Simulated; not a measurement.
The input:

```
crystal:
  lattice:
    - [5.4313155574, 0.0, 0.0]
    - [-2.7156577787, 4.7036572487, 0.0]
    - [0.0, 0.0, 23.6519758739]
  atoms:
    - { symbol: Ir, position: [0.3333333333, 0.1666666667, 0.3593780091] }
    - { symbol: Ir, position: [0.3333333333, 0.6666666667, 0.3593780091] }
    - { symbol: Ir, position: [0.8333333333, 0.1666666667, 0.3593780091] }
    - { symbol: Ir, position: [0.8333333333, 0.6666666667, 0.3593780091] }
    - { symbol: Ir, position: [0.6666666667, 0.3333333333, 0.453126003] }
    - { symbol: Ir, position: [0.6666666667, 0.8333333333, 0.453126003] }
    - { symbol: Ir, position: [0.1666666667, 0.3333333333, 0.453126003] }
    - { symbol: Ir, position: [0.1666666667, 0.8333333333, 0.453126003] }
    - { symbol: Ir, position: [0.0, 0.5, 0.546873997] }
    - { symbol: Ir, position: [0.0, 0.0, 0.546873997] }
    - { symbol: Ir, position: [0.5, 0.5, 0.546873997] }
    - { symbol: Ir, position: [0.5, 0.0, 0.546873997] }
    - { symbol: Ir, position: [0.3333333333, 0.6666666667, 0.6406219909] }
    - { symbol: Ir, position: [0.3333333333, 0.1666666667, 0.6406219909] }
    - { symbol: Ir, position: [0.8333333333, 0.6666666667, 0.6406219909] }
    - { symbol: Ir, position: [0.8333333333, 0.1666666667, 0.6406219909] }
basis:
  ecutwfc: 420
kpoints:
  mp_grid: { grid: [6, 6, 1] }
hamiltonian:
  xc: pbe
  dispersion: d3bj
scf:
  occupations: { method: gaussian, width: 0.1 }
output:
  forces: true
  eigenvalues: true
  write_density: true
  write_potential: true
  elf: true
  volumetric_format: npy
relax:
  adjacent_minimum: "off"
  f_tol: 0.03
  max_steps: 70
  constraints: [{ sites: [0, 1, 2, 3, 4, 5, 6, 7] }]
efield:
  axis: 3
  dipole_correction: true
  ramp_width: 0.04
```

Command:
```bash
dft run input.yaml --threads 4 --pin off --max-ram 12288MiB --backend cpu --events-out ev --progress --plain --runs-dir out
```

What does the potential across the slab give for the work function?

The work function is 5.43 eV on the top face and 5.45 eV on the bottom face. The two vacuum levels nearly agree, so the slab has next to no dipole along its normal. The outermost atoms are 6.6 Å apart, which leaves 17.1 Å of vacuum in a cell 23.7 Å high.

Spin-orbit coupling is left out, which matters for Ir.

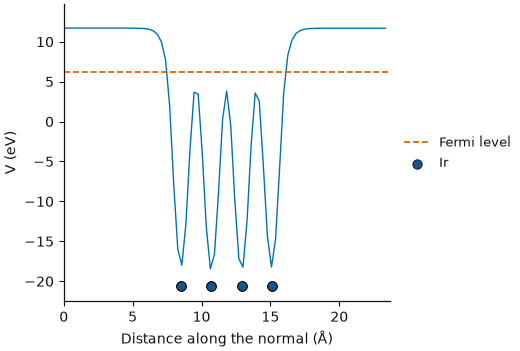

Plane-averaged electrostatic potential energy of an electron across the slab; circles at the bottom mark the heights of the atoms (positions after relaxation).

Time and hardware: a run of the PBE+D3(BJ) relaxation behind this (16 atoms in its input) took 74 s (wall time) on 4 threads of AMD EPYC 7R43 (Zen 3), with a peak memory of 2.2 GiB. The host was shared, so the time is rough. The program was a development build.
